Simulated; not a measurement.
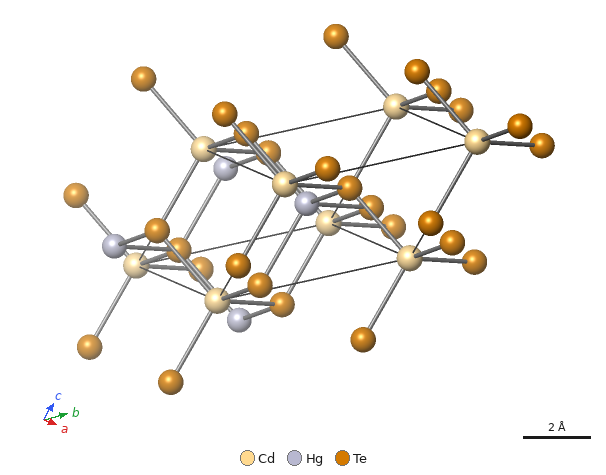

View slightly off an axis, drawn as a ball-and-stick model. The parallelepiped is the simulation cell. Every bond is drawn to its end, so some atoms lie outside the box.

Input for the calculation:
```yaml
crystal:
  lattice:
    - [2.2995083457, 1.3276217624, 7.4950129792]
    - [-2.2995083457, 1.3276217624, 7.4950129792]
    - [0.0, -2.6552435248, 7.4950129792]
  atoms:
    - { symbol: Cd, position: [0.9997407485, 0.9997407485, 0.9997407485] }
    - { symbol: Hg, position: [0.4999603138, 0.4999603138, 0.4999603138] }
    - { symbol: Te, position: [0.1248852259, 0.1248852259, 0.1248852259] }
    - { symbol: Te, position: [0.6254137118, 0.6254137118, 0.6254137118] }
basis:
  ecutwfc: 420
kpoints:
  mp_grid: { grid: [12, 12, 12] }
  band_path:
    path:
      - [[0.0, 0.0, 0.0], [-0.5, -0.5, -0.5], [-0.5, -0.18758431, -0.81241569]]
      - [[-0.18758431, 0.18758431, -0.5], [0.0, 0.0, -0.5], [0.0, 0.0, 0.0], [0.0, 0.34379215, -0.34379215]]
      - [[-0.34379215, 0.0, -0.65620785], [-0.5, 0.0, -0.5], [0.0, 0.0, 0.0]]
    npoints: 14
hamiltonian:
  xc: pbesol
scf:
  occupations: { method: gaussian, width: 0.1 }
  n_extra_bands: 10
output:
  forces: true
  stress: true
  eigenvalues: true
  populations: true
  dos: { projected: true, de: 0.02, nscf_kmesh: { grid: [18, 18, 18] } }
  bader: true
  write_density: true
  write_potential: true
  elf: true
  volumetric_format: npy
```
Run as:
```sh
dft run input.yaml --threads 1 --pin off --max-ram 2560MiB --backend cpu --events-out ev --progress --plain --runs-dir out
```

Run with DFT PBEsol, scalar-relativistic, plane waves, PAW and these settings: plane waves up to 420 eV, k-mesh 12×12×12, Gaussian smearing of 0.1 eV, no spin polarisation.

> List the Bader charges.

Cd +0.47 e; Hg +0.09 e; Te -0.38 to -0.18 e.

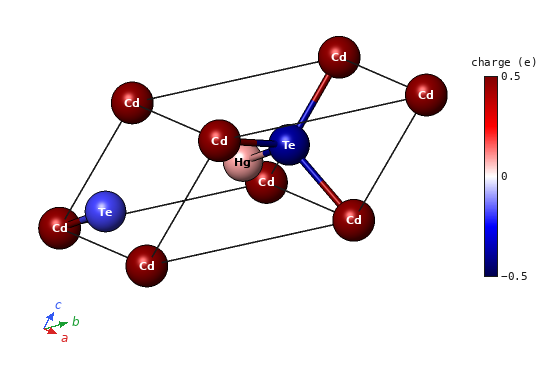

The atoms coloured by those charges.

The initial geometry was a structure listed in the Materials Project. Earlier steps of the study may have refined or changed the cell and positions. It was run through an electronic-structure code as a DFT input.

The PBEsol single point behind this (4 atoms in its input) took 4.1 min (wall time) on one thread of Intel Xeon 6975P-C (Granite Rapids), with a peak memory of 2.1 GiB. The host was shared, so the time is rough. The program was a development build.
